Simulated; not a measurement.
**Geometry relaxation of AlN (part 3 of 3)**

The same run, continued: AlN (slab, 24 atoms in the cell); DFT PBE+D3(BJ), scalar-relativistic, plane waves, PAW, no spin polarisation; cutoff 420 eV, 5×6×1 k-mesh, Gaussian smearing of 0.05 eV. The structure derives from an entry of the Crystallography Open Database. The input holds or restrains some coordinates. Forces given for the steps count only the free coordinates. It belongs to a series of runs on one base structure; here: clean slab, lower half held.

Geometry of the input (Å; fractional positions):
```
6.2188  0.0000  0.0000
0.0000  4.9788  0.0000
0.0000  0.0000  23.2833
Al 0.5000  0.9984  0.3651
Al 0.0000  0.9984  0.3651
N  0.5000  0.6166  0.3651
N  0.0000  0.6166  0.3651
Al 0.7500  0.4984  0.4036
Al 0.2500  0.4984  0.4036
N  0.7500  0.1166  0.4036
N  0.2500  0.1166  0.4036
Al 0.7500  0.9984  0.4807
Al 0.2500  0.9984  0.4807
N  0.7500  0.6166  0.4807
N  0.2500  0.6166  0.4807
Al 0.0000  0.4984  0.5193
Al 0.5000  0.4984  0.5193
N  0.0000  0.1166  0.5193
N  0.5000  0.1166  0.5193
Al 0.0000  0.9984  0.5964
Al 0.5000  0.9984  0.5964
N  0.0000  0.6166  0.5964
N  0.5000  0.6166  0.5964
Al 0.2500  0.4984  0.6349
Al 0.7500  0.4984  0.6349
N  0.2500  0.1166  0.6349
N  0.7500  0.1166  0.6349
```

Output, continued:
```
  k-point 2: bands = ["-15.9216", "-15.4390", "-14.7679", "-14.6869", "-14.6182", "-14.5906", "-14.1288", "-13.9272", "-13.6055", "-13.1820", "-13.0869", "-12.6159", "-6.7954", "-6.7018", "-6.5562", "-6.4004", "-6.3768", "-5.9136", "-5.8730", "-5.7456", "-5.5226", "-5.4367", "-4.1095", "-4.1081", "-3.9251", "-3.5906", "-3.4906", "-3.2816", "-3.2540", "-3.2077", "-3.1105", "-2.9077", "-2.8734", "-2.8706", "-2.3918", "-2.3266", "-2.3082", "-2.1616", "-2.1173", "-2.0955", "-2.0653", "-1.9956", "-1.4111", "-1.2742", "-1.0104", "-1.0019", "-0.8507", "-0.7120", "1.1541", "2.1419", "2.4077", "2.9703", "4.0906", "4.2020", "4.5484", "4.6102", "4.7238", "4.8548", "4.9218", "5.1214", "5.2307", "5.6044", "5.6104", "5.6258", "5.6974", "6.1173", "6.3794", "6.8193", "6.8919", "6.9729", "7.1060", "7.2499"]
  k-point 11: bands = ["-15.3471", "-15.2099", "-15.0502", "-14.9206", "-14.6386", "-14.4766", "-14.4338", "-14.2467", "-13.4736", "-13.2868", "-13.0677", "-12.8561", "-6.1790", "-6.1745", "-6.0914", "-6.0569", "-5.9895", "-5.9097", "-5.4021", "-5.3619", "-5.2573", "-5.2531", "-4.8474", "-4.7807", "-4.3984", "-4.2646", "-4.0720", "-4.0088", "-3.1838", "-3.1649", "-3.1250", "-3.0500", "-2.5957", "-2.5175", "-2.4670", "-2.4462", "-2.3919", "-2.2855", "-2.2404", "-2.1306", "-2.0727", "-2.0204", "-1.9323", "-1.7981", "-1.0162", "-0.9865", "-0.7948", "-0.7166", "1.4270", "1.7644", "2.7871", "3.0254", "4.6452", "4.8680", "4.9376", "5.1647", "5.1983", "5.5173", "5.5267", "5.5889", "5.7931", "5.8710", "5.9919", "6.2016", "6.2579", "6.4409", "6.7243", "6.7804", "6.8813", "6.9274", "7.0228", "7.2596"]
--- Relaxed structure (6 steps of the walk, 6 accepted, 0 SCFs on fresh bases) ---
  F+E_penalty+E_count = -11086.51144881 eV   max|allowed force component| = 3.379e-3 eV/Å
  atoms:
    - { symbol: Al, position: [0.5, 0.9984424903000001, 0.36506889240000007] }
    - { symbol: Al, position: [0.0, 0.9984424903000001, 0.36506889240000007] }
    - { symbol: N, position: [0.5, 0.6165575097000001, 0.36506889240000007] }
    - { symbol: N, position: [0.0, 0.6165575097000001, 0.36506889240000007] }
    - { symbol: Al, position: [0.75, 0.4984424903, 0.4036206374000001] }
    - { symbol: Al, position: [0.25, 0.4984424903, 0.4036206374000001] }
    - { symbol: N, position: [0.75, 0.1165575097, 0.4036206374000001] }
    - { symbol: N, position: [0.25, 0.1165575097, 0.4036206374000001] }
    - { symbol: Al, position: [0.75, 0.9984424903000001, 0.48072412750000004] }
    - { symbol: Al, position: [0.25, 0.9984424903000001, 0.48072412750000004] }
    - { symbol: N, position: [0.75, 0.6165575097000001, 0.48072412750000004] }
    - { symbol: N, position: [0.25, 0.6165575097000001, 0.48072412750000004] }
    - { symbol: Al, position: [-1.024250366399963e-18, 0.4965493866387016, 0.5172165720889126] }
    - { symbol: Al, position: [0.5, 0.4965493866387016, 0.5172165720889126] }
    - { symbol: N, position: [-4.905814831976132e-19, 0.11619301423799569, 0.5181735873690442] }
    - { symbol: N, position: [0.5, 0.11619301423799569, 0.5181735873690442] }
    - { symbol: Al, position: [1.7309603117973613e-18, 1.0043842880176543, 0.5992730924865416] }
    - { symbol: Al, position: [0.5, 1.0043842880176543, 0.5992730924865416] }
    - { symbol: N, position: [5.769619608527181e-19, 0.6226538872940297, 0.5964637811743175] }
    - { symbol: N, position: [0.5, 0.6226538872940297, 0.5964637811743175] }
    - { symbol: Al, position: [0.25, 0.4727202235400912, 0.6237380280623728] }
    - { symbol: Al, position: [0.75, 0.4727202235400912, 0.6237380280623728] }
    - { symbol: N, position: [0.25, 0.11990579033389114, 0.6329377177628825] }
    - { symbol: N, position: [0.75, 0.11990579033389114, 0.6329377177628825] }
```

Trajectory as extended XYZ (Å, eV, eV/Å), 6 frames, from step=1 to step=6:
```
24
Lattice="6.2188 0.0000 0.0000 0.0000 4.9788 0.0000 0.0000 0.0000 23.2833" Properties=species:S:1:pos:R:3:forces:R:3 step=1 energy=-11085.54394
Al    3.1094    4.9710    8.5000    0.0000  -1.8282   1.8602
Al    0.0000    4.9710    8.5000    0.0000  -1.8282   1.8602
N     3.1094    3.0697    8.5000    0.0000   0.8075   0.3210
N     0.0000    3.0697    8.5000    0.0000   0.8075   0.3210
Al    4.6641    2.4816    9.3976    0.0000   1.0493  -1.5937
Al    1.5547    2.4816    9.3976    0.0000   1.0493  -1.5937
N     4.6641    0.5803    9.3976    0.0000   0.3253  -1.2334
N     1.5547    0.5803    9.3976    0.0000   0.3253  -1.2334
Al    4.6641    4.9710   11.1928    0.0000  -0.2987   0.3681
Al    1.5547    4.9710   11.1928    0.0000  -0.2987   0.3681
N     4.6641    3.0697   11.1928    0.0000  -0.0551   0.7072
N     1.5547    3.0697   11.1928    0.0000  -0.0551   0.7072
Al    0.0000    2.4816   12.0904    0.0000  -0.2987  -0.3681
Al    3.1094    2.4816   12.0904    0.0000  -0.2987  -0.3681
N     0.0000    0.5803   12.0904    0.0000  -0.0551  -0.7072
N     3.1094    0.5803   12.0904    0.0000  -0.0551  -0.7072
Al    0.0000    4.9710   13.8857    0.0000   1.0493   1.5937
Al    3.1094    4.9710   13.8857    0.0000   1.0493   1.5937
N     0.0000    3.0697   13.8857    0.0000   0.3253   1.2334
N     3.1094    3.0697   13.8857    0.0000   0.3253   1.2334
Al    1.5547    2.4816   14.7833    0.0000  -1.8282  -1.8602
Al    4.6641    2.4816   14.7833    0.0000  -1.8282  -1.8602
N     1.5547    0.5803   14.7833    0.0000   0.8075  -0.3210
N     4.6641    0.5803   14.7833    0.0000   0.8075  -0.3210
24
Lattice="6.2188 0.0000 0.0000 0.0000 4.9788 0.0000 0.0000 0.0000 23.2833" Properties=species:S:1:pos:R:3:forces:R:3 step=2 energy=-11086.20735
Al    3.1094    4.9710    8.5000    0.0000  -1.8287   1.8548
Al    0.0000    4.9710    8.5000    0.0000  -1.8287   1.8548
N     3.1094    3.0697    8.5000    0.0000   0.8061   0.3215
N     0.0000    3.0697    8.5000    0.0000   0.8061   0.3215
Al    4.6641    2.4816    9.3976    0.0000   1.0523  -1.6207
Al    1.5547    2.4816    9.3976    0.0000   1.0523  -1.6207
N     4.6641    0.5803    9.3976    0.0000   0.3210  -1.2336
N     1.5547    0.5803    9.3976    0.0000   0.3210  -1.2336
Al    4.6641    4.9710   11.1928    0.0000  -0.3461   0.4302
Al    1.5547    4.9710   11.1928    0.0000  -0.3461   0.4302
N     4.6641    3.0697   11.1928    0.0000  -0.0688   0.5190
N     1.5547    3.0697   11.1928    0.0000  -0.0688   0.5190
Al    0.0000    2.4765   12.0710    0.0000  -0.0444  -0.4949
Al    3.1094    2.4765   12.0710    0.0000  -0.0444  -0.4949
N     0.0000    0.5771   12.0878    0.0000   0.1543  -0.4824
N     3.1094    0.5771   12.0878    0.0000   0.1543  -0.4824
Al    0.0000    5.0245   13.9218    0.0000   0.1934   0.9234
Al    3.1094    5.0245   13.9218    0.0000   0.1934   0.9234
N     0.0000    3.1203   13.8524    0.0000  -0.2375   1.0275
N     3.1094    3.1203   13.8524    0.0000  -0.2375   1.0275
Al    1.5547    2.4224   14.6241    0.0000  -1.1090  -0.6744
Al    4.6641    2.4224   14.6241    0.0000  -1.1090  -0.6744
N     1.5547    0.5761   14.8074    0.0000   1.1074  -0.5706
N     4.6641    0.5761   14.8074    0.0000   1.1074  -0.5706
24
Lattice="6.2188 0.0000 0.0000 0.0000 4.9788 0.0000 0.0000 0.0000 23.2833" Properties=species:S:1:pos:R:3:forces:R:3 step=3 energy=-11086.45635
Al    3.1094    4.9710    8.5000    0.0000  -1.8161   1.8687
Al    0.0000    4.9710    8.5000    0.0000  -1.8161   1.8687
N     3.1094    3.0697    8.5000    0.0000   0.8018   0.3418
N     0.0000    3.0697    8.5000    0.0000   0.8018   0.3418
Al    4.6641    2.4816    9.3976    0.0000   1.0249  -1.6899
Al    1.5547    2.4816    9.3976    0.0000   1.0249  -1.6899
N     4.6641    0.5803    9.3976    0.0000   0.3186  -1.2885
N     1.5547    0.5803    9.3976    0.0000   0.3186  -1.2885
Al    4.6641    4.9710   11.1928    0.0000  -0.3130   0.4129
Al    1.5547    4.9710   11.1928    0.0000  -0.3130   0.4129
N     4.6641    3.0697   11.1928    0.0000   0.0152   0.4476
N     1.5547    3.0697   11.1928    0.0000   0.0152   0.4476
Al    0.0000    2.4771   12.0501    0.0000   0.0768   0.0084
Al    3.1094    2.4771   12.0501    0.0000   0.0768   0.0084
N     0.0000    0.5825   12.0705    0.0000   0.0058  -0.0221
N     3.1094    0.5825   12.0705    0.0000   0.0058  -0.0221
Al    0.0000    5.0378   13.9592    0.0000  -0.5201   0.1428
Al    3.1094    5.0378   13.9592    0.0000  -0.5201   0.1428
N     0.0000    3.1043   13.8931    0.0000   0.2358   0.0654
N     3.1094    3.1043   13.8931    0.0000   0.2358   0.0654
Al    1.5547    2.3471   14.5365    0.0000   1.0205  -0.1598
Al    4.6641    2.3471   14.5365    0.0000   1.0205  -0.1598
N     1.5547    0.6275   14.7676    0.0000  -0.8498  -0.1255
N     4.6641    0.6275   14.7676    0.0000  -0.8498  -0.1255
24
Lattice="6.2188 0.0000 0.0000 0.0000 4.9788 0.0000 0.0000 0.0000 23.2833" Properties=species:S:1:pos:R:3:forces:R:3 step=4 energy=-11086.50944
Al    3.1094    4.9710    8.5000    0.0000  -1.8107   1.8744
Al    0.0000    4.9710    8.5000    0.0000  -1.8107   1.8744
N     3.1094    3.0697    8.5000    0.0000   0.8002   0.3483
N     0.0000    3.0697    8.5000    0.0000   0.8002   0.3483
Al    4.6641    2.4816    9.3976    0.0000   1.0143  -1.7063
Al    1.5547    2.4816    9.3976    0.0000   1.0143  -1.7063
N     4.6641    0.5803    9.3976    0.0000   0.3192  -1.3048
N     1.5547    0.5803    9.3976    0.0000   0.3192  -1.3048
Al    4.6641    4.9710   11.1928    0.0000  -0.2907   0.3858
Al    1.5547    4.9710   11.1928    0.0000  -0.2907   0.3858
N     4.6641    3.0697   11.1928    0.0000   0.0065   0.4630
N     1.5547    3.0697   11.1928    0.0000   0.0065   0.4630
Al    0.0000    2.4777   12.0479    0.0000  -0.0679  -0.0783
Al    3.1094    2.4777   12.0479    0.0000  -0.0679  -0.0783
N     0.0000    0.5791   12.0684    0.0000   0.0353  -0.0495
N     3.1094    0.5791   12.0684    0.0000   0.0353  -0.0495
Al    0.0000    5.0037   13.9522    0.0000  -0.0165   0.0761
Al    3.1094    5.0037   13.9522    0.0000  -0.0165   0.0761
N     0.0000    3.1028   13.8872    0.0000  -0.0394   0.0296
N     3.1094    3.1028   13.8872    0.0000  -0.0394   0.0296
Al    1.5547    2.3520   14.5216    0.0000   0.0114   0.0366
Al    4.6641    2.3520   14.5216    0.0000   0.0114   0.0366
N     1.5547    0.5952   14.7456    0.0000   0.0399  -0.0737
N     4.6641    0.5952   14.7456    0.0000   0.0399  -0.0737
24
Lattice="6.2188 0.0000 0.0000 0.0000 4.9788 0.0000 0.0000 0.0000 23.2833" Properties=species:S:1:pos:R:3:forces:R:3 step=5 energy=-11086.51085
Al    3.1094    4.9710    8.5000    0.0000  -1.8085   1.8763
Al    0.0000    4.9710    8.5000    0.0000  -1.8085   1.8763
N     3.1094    3.0697    8.5000    0.0000   0.7991   0.3499
N     0.0000    3.0697    8.5000    0.0000   0.7991   0.3499
Al    4.6641    2.4816    9.3976    0.0000   1.0143  -1.7223
Al    1.5547    2.4816    9.3976    0.0000   1.0143  -1.7223
N     4.6641    0.5803    9.3976    0.0000   0.3187  -1.3154
N     1.5547    0.5803    9.3976    0.0000   0.3187  -1.3154
Al    4.6641    4.9710   11.1928    0.0000  -0.3209   0.3672
Al    1.5547    4.9710   11.1928    0.0000  -0.3209   0.3672
N     4.6641    3.0697   11.1928    0.0000  -0.0040   0.4512
N     1.5547    3.0697   11.1928    0.0000  -0.0040   0.4512
Al    0.0000    2.4706   12.0411    0.0000   0.0249   0.0251
Al    3.1094    2.4706   12.0411    0.0000   0.0249   0.0251
N     0.0000    0.5792   12.0640    0.0000  -0.0269   0.0399
N     3.1094    0.5792   12.0640    0.0000  -0.0269   0.0399
Al    0.0000    4.9993   13.9580    0.0000   0.0201  -0.0786
Al    3.1094    4.9993   13.9580    0.0000   0.0201  -0.0786
N     0.0000    3.1003   13.8888    0.0000  -0.0080  -0.0029
N     3.1094    3.1003   13.8888    0.0000  -0.0080  -0.0029
Al    1.5547    2.3550   14.5244    0.0000  -0.0206  -0.0167
Al    4.6641    2.3550   14.5244    0.0000  -0.0206  -0.0167
N     1.5547    0.5979   14.7372    0.0000   0.0120   0.0261
N     4.6641    0.5979   14.7372    0.0000   0.0120   0.0261
24
Lattice="6.2188 0.0000 0.0000 0.0000 4.9788 0.0000 0.0000 0.0000 23.2833" Properties=species:S:1:pos:R:3:forces:R:3 step=6 energy=-11086.51145
Al    3.1094    4.9710    8.5000    0.0000  -1.8091   1.8757
Al    0.0000    4.9710    8.5000    0.0000  -1.8091   1.8757
N     3.1094    3.0697    8.5000    0.0000   0.7994   0.3494
N     0.0000    3.0697    8.5000    0.0000   0.7994   0.3494
Al    4.6641    2.4816    9.3976    0.0000   1.0149  -1.7190
Al    1.5547    2.4816    9.3976    0.0000   1.0149  -1.7190
N     4.6641    0.5803    9.3976    0.0000   0.3189  -1.3123
N     1.5547    0.5803    9.3976    0.0000   0.3189  -1.3123
Al    4.6641    4.9710   11.1928    0.0000  -0.3193   0.3616
Al    1.5547    4.9710   11.1928    0.0000  -0.3193   0.3616
N     4.6641    3.0697   11.1928    0.0000  -0.0052   0.4495
N     1.5547    3.0697   11.1928    0.0000  -0.0052   0.4495
Al    0.0000    2.4722   12.0425    0.0000   0.0001   0.0033
Al    3.1094    2.4722   12.0425    0.0000   0.0001   0.0033
N     0.0000    0.5785   12.0648    0.0000   0.0011  -0.0026
N     3.1094    0.5785   12.0648    0.0000   0.0011  -0.0026
Al    0.0000    5.0006   13.9530    0.0000  -0.0025  -0.0008
Al    3.1094    5.0006   13.9530    0.0000  -0.0025  -0.0008
N     0.0000    3.1001   13.8876    0.0000  -0.0008  -0.0005
N     3.1094    3.1001   13.8876    0.0000  -0.0008  -0.0005
Al    1.5547    2.3536   14.5227    0.0000  -0.0007  -0.0009
Al    4.6641    2.3536   14.5227    0.0000  -0.0007  -0.0009
N     1.5547    0.5970   14.7369    0.0000   0.0033  -0.0034
N     4.6641    0.5970   14.7369    0.0000   0.0033  -0.0034
```

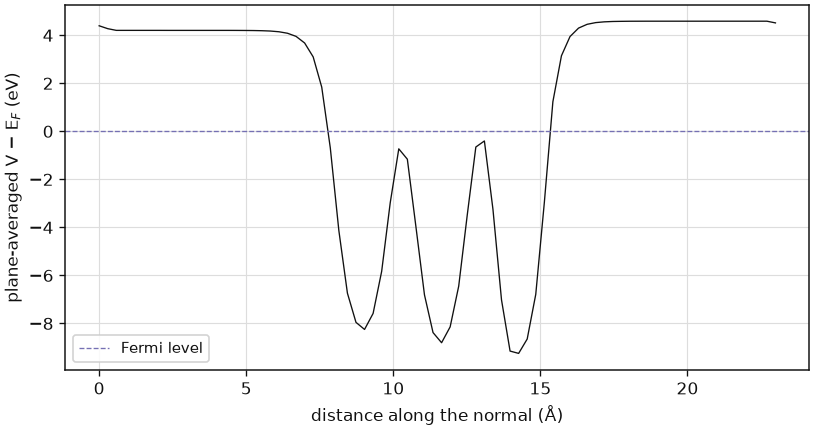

Plane average of the electrostatic potential energy of an electron across the cell, from the Fermi level. The vacuum level lies 4.59 eV above the Fermi level on the upper side and 4.20 eV on the lower.

A run of the PBE+D3(BJ) relaxation behind this (24 atoms in its input) took 69 s on 4 threads of Intel Xeon Platinum 8488C (Sapphire Rapids), with a peak memory of 1.6 GiB. Command: `dft run input.yaml --threads 4 --pin off --max-ram 10240MiB --backend cpu --events-out ev --progress --plain --runs-dir out`. The host was shared, and the program was a development build.
